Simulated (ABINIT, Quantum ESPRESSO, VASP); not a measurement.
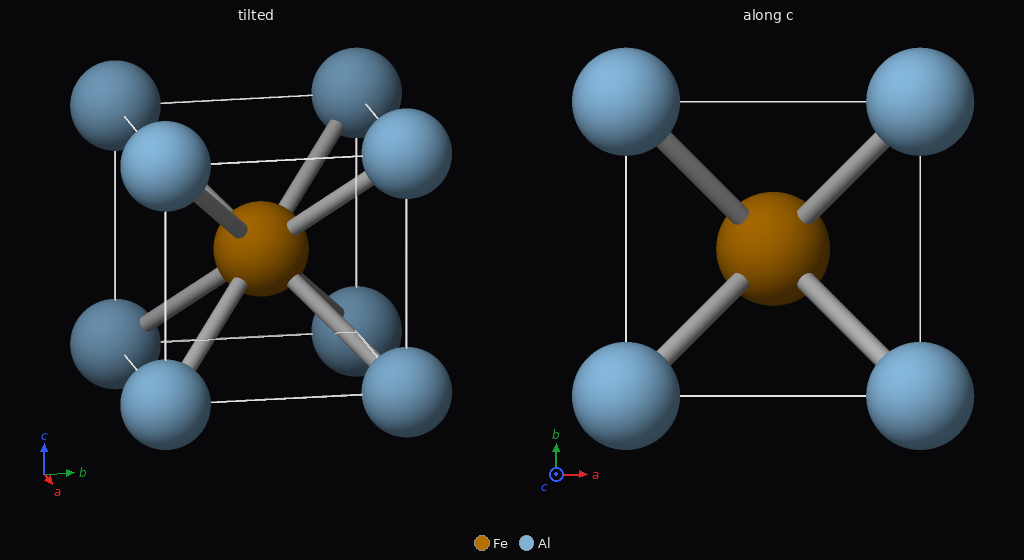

AlFe, caesium chloride (CsCl, B2) type, space group Pm-3m (No. 221), a = 2.910 Å, b = 2.910 Å, c = 2.910 Å, α = 90.00°, β = 90.00°, γ = 90.00° (12.32 Å³/atom). Ball-and-stick drawing of the structure, looking slightly off an axis and along the c axis. The lines enclose the conventional unit cell; boundary atoms appear with their images. The cell is a structure as deposited in the Crystallography Open Database.

The cell was scaled uniformly, at fixed shape and fractional positions, in three programs or potential sets. Alike in all runs: functional PBE; k mesh 9 × 9 × 9 on the run's cell of 2 atoms; occupations fermi-dirac, width 0.05 eV; collinear spin, ferromagnetic start; no spin-orbit coupling.

Energies from Quantum ESPRESSO (SSSP 1.3 efficiency):

| volume (Å³/atom) | E − E(lowest point) (meV/atom) |
| --- | --- |
| 11.582 | 4.52 |
| 11.828 | 0.00 |
| 12.075 | 1.24 |
| 12.321 | 7.74 |
| 12.568 | 18.79 |
| 12.814 | 34.05 |
| 13.060 | 53.07 |

Q: Fit a third-order Birch-Murnaghan equation of state to these points.

A: V0 = 11.89 Å³/atom (a0 = 2.876 Å), B0 = 176 GPa and B0′ = 4.3. V0 lies 3.5 % below the volume of the cell as given.

The same fit in all programs:

| program | V0 (Å³/atom) | a0 (Å) | B0 (GPa) | B0′ |
| --- | --- | --- | --- | --- |
| Quantum ESPRESSO (SSSP 1.3 efficiency) | 11.89 | 2.876 | 176 | 4.3 |
| ABINIT (JTH PAW PBE v2.0) | 11.84 | 2.872 | 176 | 4.1 |
| VASP (PBE potentials, release 64 Fe, Al) | ? | ? | ? | ? |

Q: Estimate the row of VASP (PBE potentials, release 64 Fe, Al).

A: V0 = 11.86 Å³/atom, a0 = 2.873 Å, B0 = 176 GPa and B0′ = 4.4. The other rows span 11.84 to 11.89 Å³/atom and 176 to 176 GPa.

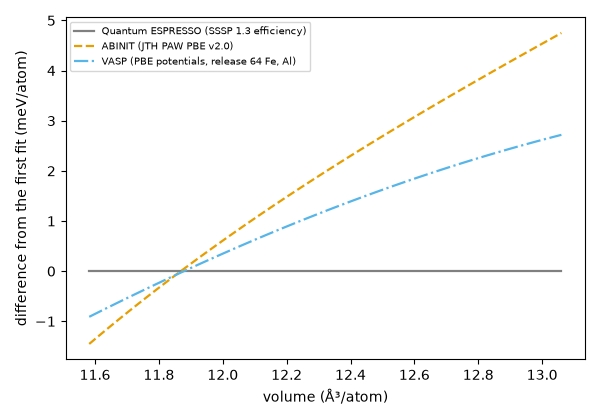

Each fitted curve, counted from its own minimum, less that of Quantum ESPRESSO (SSSP 1.3 efficiency). With one functional throughout, the spread comes from potentials, basis sets and numerical settings; B0′ is uncertain by a few tenths over so narrow a range. Each run keeps the magnetic state that it reached from a ferromagnetic start.

Wall-clock times with 2 atoms in the input: PBE equation of state in Quantum ESPRESSO, 15 min on one thread of Arm Neoverse V1. The times give a sense of scale. The hosts were shared, so the times are rough. The version of Quantum ESPRESSO was 7.5.
